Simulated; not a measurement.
```xyz
20
Lattice="-6.1220 0.0000 0.0000 -3.0610 5.3018 0.0000 -3.0610 1.7673 -9.7705" Properties=species:S:1:pos:R:3 pbc="T T T"
Ba   -9.3608    5.1310   -3.7109
Ba   -6.2738    3.8892   -8.4623
Ba   -6.2189    3.5663   -1.5655
Ba   -3.2916    1.6979   -5.8129
La   -6.3111    3.4480   -4.9081
La   -5.9622    0.2496   -0.2130
O    -7.9278    2.4495   -3.6738
O    -9.1194    4.2980   -8.8509
O    -6.4929    5.4246   -3.6875
O   -11.0982    6.2479   -8.0778
O    -4.4358    2.8471   -3.7511
O    -4.4547    4.5734   -6.1037
O    -3.6440    0.5536   -0.4441
O    -7.8121    4.7154   -6.4489
O    -1.6139    0.6295   -1.7413
O    -5.7930    1.8722   -6.7706
O    -3.0208    3.2884   -1.2223
Ta   -9.4642    5.4229   -7.3319
Ta   -3.2425    1.6141   -2.2769
O    -5.1902    1.3216   -2.0217
```

Computed with an electronic-structure code, DFT PBEsol, scalar-relativistic, plane waves, PAW.

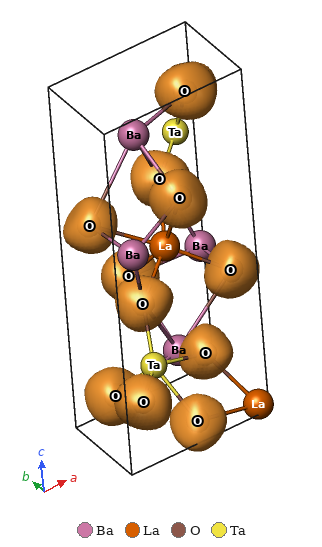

Ba2LaTaO6 (cell with a defect). Isosurface of the ELF at 0.7 (orange), seen slightly off an axis. Only the valence region is drawn (cores and ρ < 0.01 e/Å³ removed). Sticks mark near contacts.

Core electrons are frozen (PAW), and the valence fields are smoothed inside the atomic spheres.

Identify the bonds, lone pairs and shells in this picture.

At this value the surface marks out twelve regions wrapped around O (the valence shell of each), counted in one cell of 20 atoms. Any copies at cell faces, edges or corners count once. Profiles from the grid: Ta–O (1.86 Å): the ELF peaks at about 0.80 in the valence shell of O, 0.6 Å from its nucleus, and drops to about 0.30 between the two atoms; no localised pair shows between them. La–O (2.24 Å): the ELF peaks at about 0.85 in the valence shell of O, 0.6 Å from its nucleus, and drops to about 0.30 between the two atoms; a closed-shell, largely ionic contact.

Does the calculation make it a metal, or give it a gap?

It is gapped, with a Kohn–Sham gap of 2.4 eV at the computed k-points, an upper bound to the gap of this method.

The PBEsol relaxation behind this (20 atoms in its input) took 2 min (wall time) on 8 threads of Arm Neoverse N1, with a peak memory of 1.6 GiB. The command was `dft run input.yaml --threads 8 --pin off --max-ram 14336MiB --backend cpu --events-out ev --progress --plain --runs-dir out`. The host was shared with other jobs. The program was a development build.
